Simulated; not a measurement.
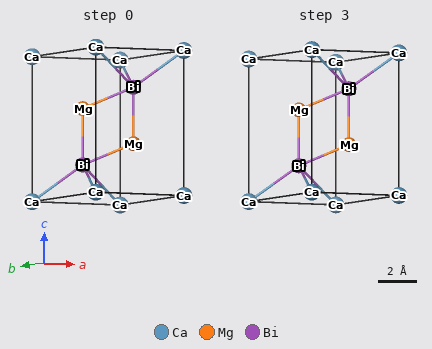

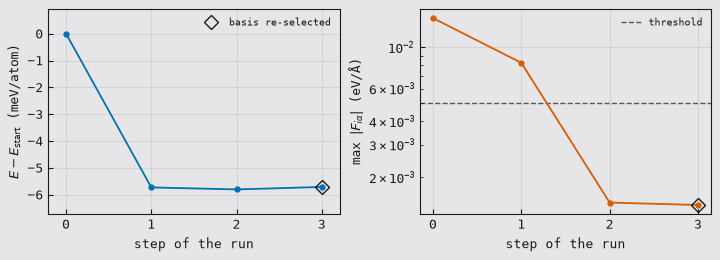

First and last geometry of a relaxation of solid CaMg₂Bi₂ (built on the database structure type), with the history of the run. Style: ball-and-stick. Shown: the cell of the calculation, from a free direction.

Method: DFT, PBEsol, plane waves, PAW.

Input
```yaml
crystal:
  lattice:
    - [4.7929566956, 0.0, 0.0]
    - [-2.3964783478, 4.1508222576, 0.0]
    - [0.0, 0.0, 7.7232122541]
  atoms:
    - { symbol: Ca, position: [0.0, 0.0, 0.0] }
    - { symbol: Mg, position: [0.6666666667, 0.3333333333, 0.3718795988] }
    - { symbol: Mg, position: [0.3333333333, 0.6666666667, 0.6281204012] }
    - { symbol: Bi, position: [0.3333333333, 0.6666666667, 0.239438238] }
    - { symbol: Bi, position: [0.6666666667, 0.3333333333, 0.760561762] }
kpoints:
  mp_grid: { grid: [6, 6, 4] }
hamiltonian:
  xc: pbesol
scf:
  occupations: { method: fermi_dirac, width: 0.02 }
relax:
  f_tol: 0.005
  cell: {}
```

Command:
```bash
dft run input.yaml --threads 2 --pin off --max-ram 18432MiB --backend cpu --events-out ev --progress --plain --runs-dir out
```

Did the run converge, and what did it change?

Answer. It converged. Over 2 accepted moves (3 points after the start) the energy falls by 5.7 meV per atom. The largest force component goes from 0.014 to 0.0014 eV/Å. The pressure goes from −1.41 to 0.00 GPa. At 1 point the geometry stayed and the basis and grid were re-selected for the new cell (energy shift of 0.1 meV per atom at most each time). The largest moves relative to the cell, 0.019 Å, are those of Bi4 and Bi5. Bi5 goes along +c. Largest moves by element: Bi 0.019 Å, Mg 0.006 Å. Ca stays in place. Cell: a = b 4.793 → 4.736 Å (−1.2 %), c 7.723 → 7.592 Å (−1.7 %). Volume −4.0 %. Some distances before and after: Ca1–Bi4 3.328 → 3.273 Å, Mg2–Bi4 2.950 → 2.918 Å, Mg2–Bi5 3.002 → 2.976 Å. The space group stays P-3m1 (No. 164).

Cost: the PBEsol relaxation behind this (5 atoms in its input) needed 9 s of wall time on 2 threads of AMD EPYC 7R13 (Zen 3), with a peak memory of 0.6 GiB. The host was shared, and the program was a development build.
